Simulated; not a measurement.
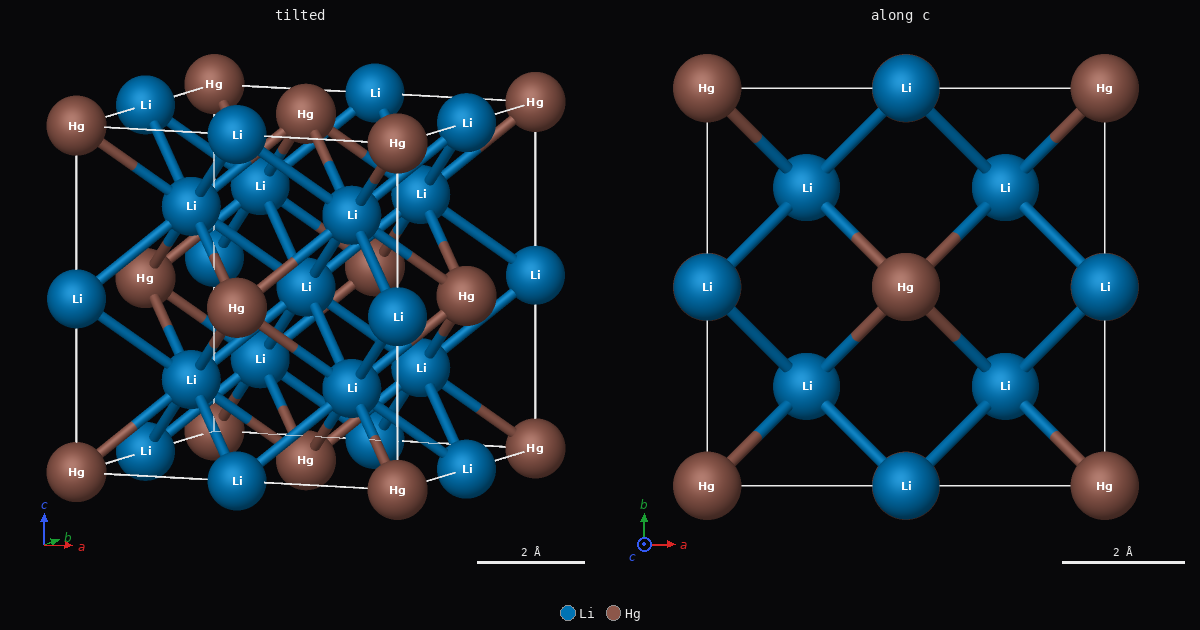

A ball-and-stick rendering, viewed slightly off an axis and along the c axis. One conventional unit cell is outlined, and atoms on its boundary appear in each equivalent place. Cell: a = 6.543 Å, b = 6.543 Å, c = 6.543 Å, α = 90.00°, β = 90.00°, γ = 90.00°.

Describe the arrangement of the atoms.

Formula: Li$_{3}$Hg. Space group: Fm-3m (No. 225). Lattice: face-centred cubic. Prototype: D0₃ (BiF₃ or Fe₃Al type). Counting shared atoms by their share gives 12 Li, 4 Hg, or 16 atoms. The coordination shell of Hg holds eight Li in a cubic arrangement at about 2.8 Å. Li takes two kinds of site: 8c with four Li and four Hg in a cubic arrangement (about 2.8 Å to Li, 2.8 Å to Hg); 4b with eight Li in a cubic arrangement at about 2.8 Å. The bonds build a three-dimensional framework.

The model was built from a structure as deposited in the Crystallography Open Database. The picture shows the end point of a geometry optimisation with DFT PBE, scalar-relativistic, plane waves, PAW.

Run time: the PBE cell relaxation behind this (4 atoms in its input) took 7.7 s (wall time) on one thread of Intel Xeon 6975P-C (Granite Rapids), with a peak memory of 0.44 GiB. The host was shared, so the time is rough. The program was a development build.
